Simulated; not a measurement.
Cell and atoms:

```cif
data_structure
_symmetry_space_group_name_H-M 'P 1'
_symmetry_Int_Tables_number 1
_cell_length_a 2.9103
_cell_length_b 2.9103
_cell_length_c 4.3829
_cell_angle_alpha 90.000
_cell_angle_beta 90.000
_cell_angle_gamma 90.000
_cell_volume 37.12
loop_
_atom_site_label
_atom_site_type_symbol
_atom_site_fract_x
_atom_site_fract_y
_atom_site_fract_z
_atom_site_occupancy
Co1 Co 0.00000 0.00000 0.00000 1
O1 O 0.50000 0.50000 0.00000 1
Co2 Co 0.50000 0.50000 0.50000 1
O2 O 0.00000 0.00000 0.50000 1
```

Question: Summarise the structure in words.

Answer: Its composition is CoO. The atoms follow space group I4/mmm (No. 139); the Bravais lattice is body-centred tetragonal. Atoms per cell: 4 (2 Co, 2 O). Each Co has six O in a distorted octahedral arrangement at 2.06 to 2.19 Å. O is coordinated by six Co in a distorted octahedral arrangement at 2.06 to 2.19 Å. The bonds build a three-dimensional framework.

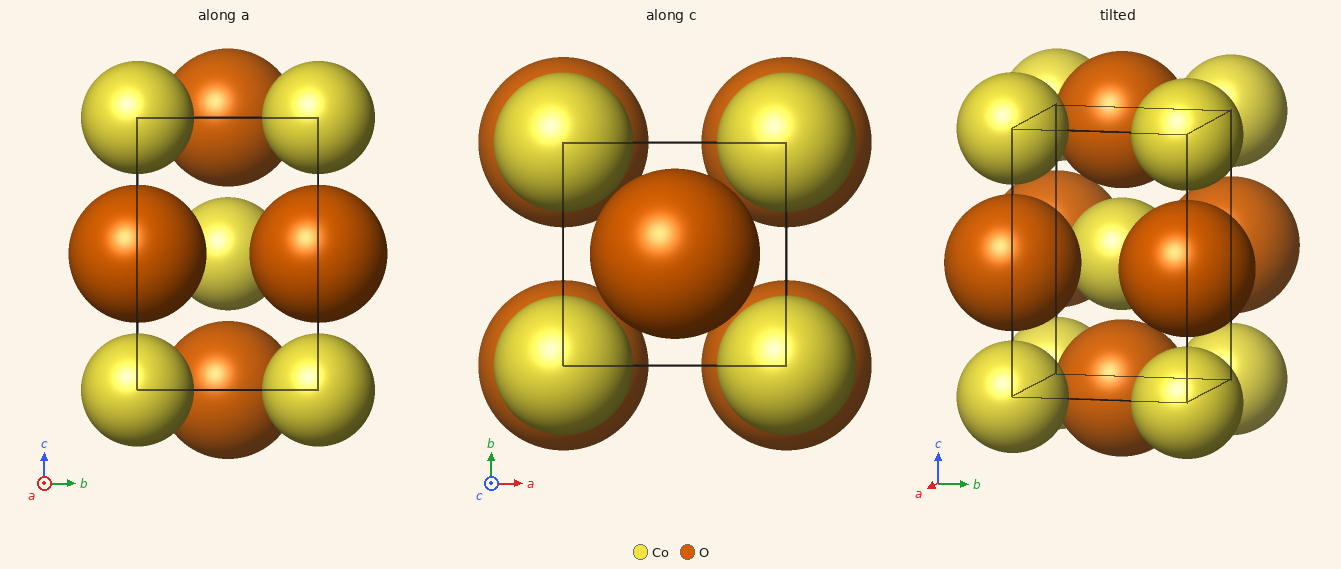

View along the a axis, along the c axis and slightly off an axis, drawn as a space-filling model. The conventional unit cell is drawn as a box.

The initial geometry was a structure based on an entry of the Crystallography Open Database. It was relaxed at fixed volume with the program, DFT r2SCAN, scalar-relativistic, plane waves, PAW.

At this level of theory the cell isn't at rest (compressed, at 6 GPa), so its distances can differ from those at equilibrium, the more so the softer the solid.

The r2SCAN fixed-volume relaxation behind this (2 atoms in its input) took 5.4 min of wall time on one thread of Arm Neoverse V1, with a peak memory of 0.77 GiB. Launch command: `dft run input.yaml --threads 1 --pin off --max-ram 2560MiB --backend cpu --events-out ev --progress --plain --runs-dir out`. The host was shared, and the program was a development build.
